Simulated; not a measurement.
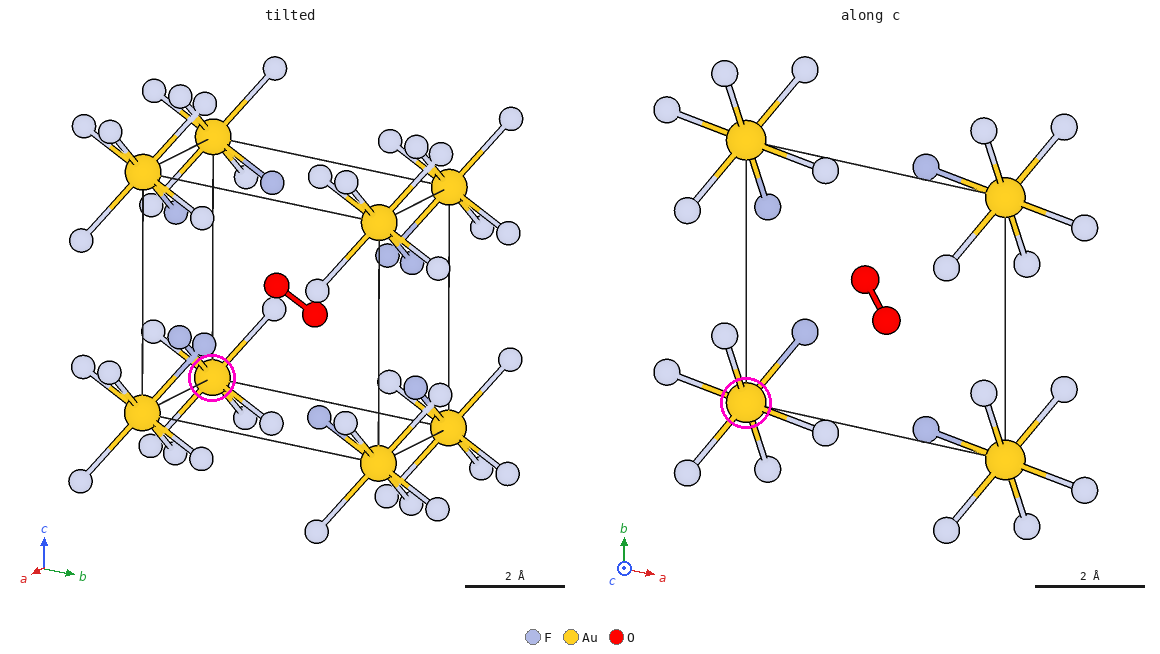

This ball-and-stick model is shown slightly off an axis and along the c axis. The lines enclose the conventional unit cell; boundary atoms appear with their images. Neighbours across the faces are drawn wherever a bond reaches them, in fainter colours.

Edges and angles: a = 4.89 Å, b = 4.93 Å, c = 4.96 Å, α = 101.32°, β = 90.63°, γ = 102.10°.

Contacts drawn as bonds: Au–F up to 2.36 Å, O–O up to 1.53 Å (cut-off distances).

**What ratio of elements does the structure have?**

AuO2F6. The cell holds 1 Au, 2 O, 6 F, counting shared atoms by their share.

**What element is marked by the ring, and how is it coordinated?**

It is the only gold atom in the cell, bonded to six F in an octahedral arrangement at about 1.9 Å.

**Determine the space group.**

P-1 (No. 2), with F on 2i, Au on 1a, F on 2i, O on 2i and F on 2i.

**What is F bonded to?**

Each F has one Au at about 1.9 Å.

**In how many dimensions do the bonds extend?**

The bonds build separate AuF6 and O2 groups.

The model is a structure as deposited in the Crystallography Open Database, scaled to 97.2 % of the listed volume; its atoms and cell weren't optimised. The program was used for an electronic-structure calculation on it.

At this level of theory the cell isn't at rest (compressed, at 15 GPa and force components up to 7.4 eV/Å), so its distances can differ from those at equilibrium, the more so the softer the solid.

The run behind this (9 atoms in its input) needed 91 s (wall time) on one thread (processor not recorded). The program was a development build.
